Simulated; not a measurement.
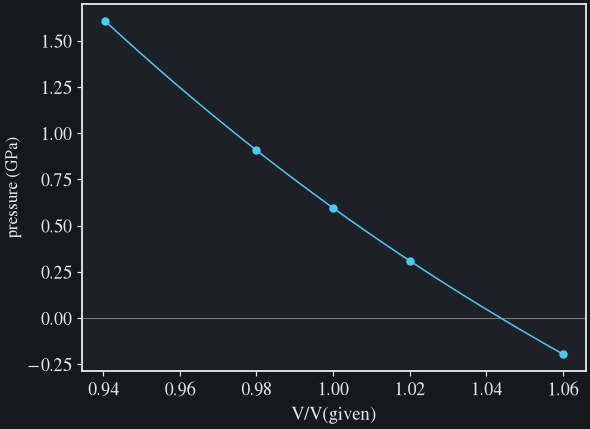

The plot gives the computed pressure against V/V(given).

Calculation: periodic Kohn-Sham DFT of a crystal at fixed atoms, scaled to the stated factor times the given cell; pressure positive in compression, energy less spherical unpolarised free atoms. Level: r2SCAN.

### For which of these solids was it computed?
A. NbRu, P4/mmm (No. 123), 16.0 Å³/atom
B. Li, P6_3/mmc (No. 194), 20.1 Å³/atom
C. Hf, P6_3/mmc (No. 194), 22.3 Å³/atom

B, Li: pressure from −0.195 GPa to 1.607 GPa. The others give: Hf, pressure from −3.673 GPa to 5.378 GPa; NbRu, pressure from −15.1 GPa to 13.6 GPa.

For Hf, limits of the calculation: PAW files made with PBE; field gradient without spin-orbit coupling on heavy atoms; no gap: field gradients move with the k mesh; no spin-orbit coupling on heavy atoms; the atomic fractions, and in a volume scan the shape, are frozen while scaling, which makes layered, chain and framework solids too stiff.

For Li, limits of the calculation: the atomic fractions, and in a volume scan the shape, are frozen while scaling, which makes layered, chain and framework solids too stiff.

For NbRu, limits of the calculation: the atomic fractions, and in a volume scan the shape, are frozen while scaling, which makes layered, chain and framework solids too stiff.

Run times: 15 timed runs behind this (inputs of 2 atoms) needed 1.4 s to 2.1 min of wall time each (median 17 s), on one thread of Arm Neoverse V1 or Intel Xeon 6975P-C (Granite Rapids). Launch command: `dft run input.yaml --threads 1 --pin off --max-ram 2048MiB --backend cpu --events-out ev --progress --plain --runs-dir out`. The hosts were shared, so the times are rough. The program was a development build.
